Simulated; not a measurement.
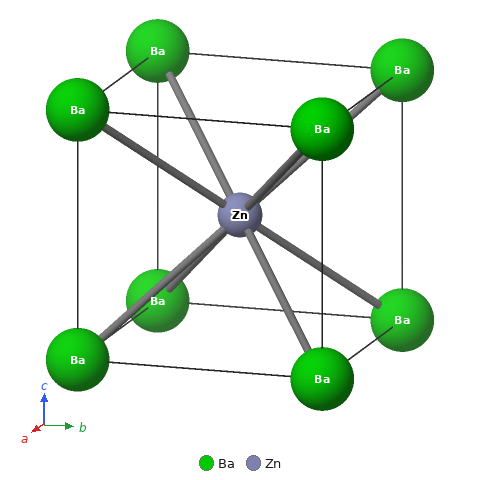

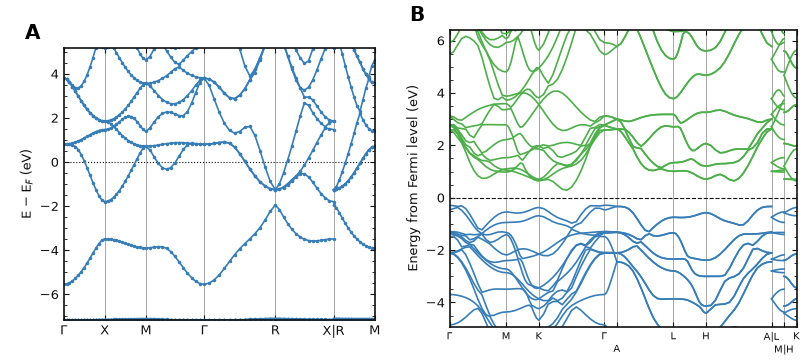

The first picture shows a structure, the second two computed band structures of different materials (energies from the Fermi level, put mid-gap where there is a gap). The structure was calculated with DFT r2SCAN, scalar-relativistic, plane waves, PAW, no spin polarisation.

Which plot belongs to the structure shown?

A. The structure is BaZn, space group Pm-3m, 2 atoms in the cell, and the calculation gives a metal. The other plot: B is Te$_{2}$Mo, space group P-3m1 (No. 164), 6 atoms in the cell (PBEsol, gap 0.6 eV).

Cost: of two timed runs behind this, the shorter took 17 s of wall time and the longer 64 s, on one thread of Intel Xeon 6975P-C (Granite Rapids). Shared hosts; development build.
